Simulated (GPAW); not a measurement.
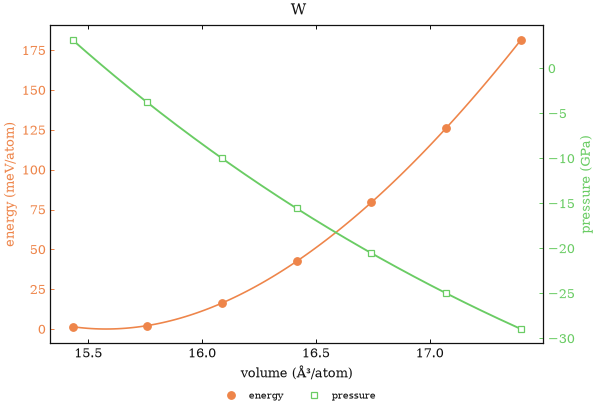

**Figure.** Energy and pressure against volume for W, space group Pm-3n (No. 223).

A third-order Birch–Murnaghan fit gives V0 = 15.58 Å³/atom, B0 = 332 GPa and B′ = 4.3. The energy rises from 1 meV/atom at volume 15.43 Å³/atom to 181 meV/atom at 17.40 Å³/atom. The pressure falls from 3.16 GPa at volume 15.43 Å³/atom to −28.96 GPa at 17.40 Å³/atom, and changes sign near 15.58 Å³/atom.

Calculation (GPAW 26.7.0): PAW DFT in plane waves, on a grid or in atomic orbitals, no spin polarisation; energies at scaled volumes of the given cell, shape and fractions fixed, counted from the fit's minimum, third-order Birch-Murnaghan fit. Level: LDA.

k mesh 4×4×4; occupations Fermi–Dirac; smearing width 0.05 eV; potentials GPAW PAW data sets (gpaw data 1.2.1); wave cutoff 600 eV; program settings basis pw.

Cell as given: a = 5.083 Å, b = 5.083 Å, c = 5.083 Å, α = 90.00°, β = 90.00°, γ = 90.00°; 8 atoms.

Timing: the LDA equation of state behind this (8 atoms in its input) took 13 min of wall time on one thread of Arm Neoverse V2. The host was shared with other jobs, which can slow a run.
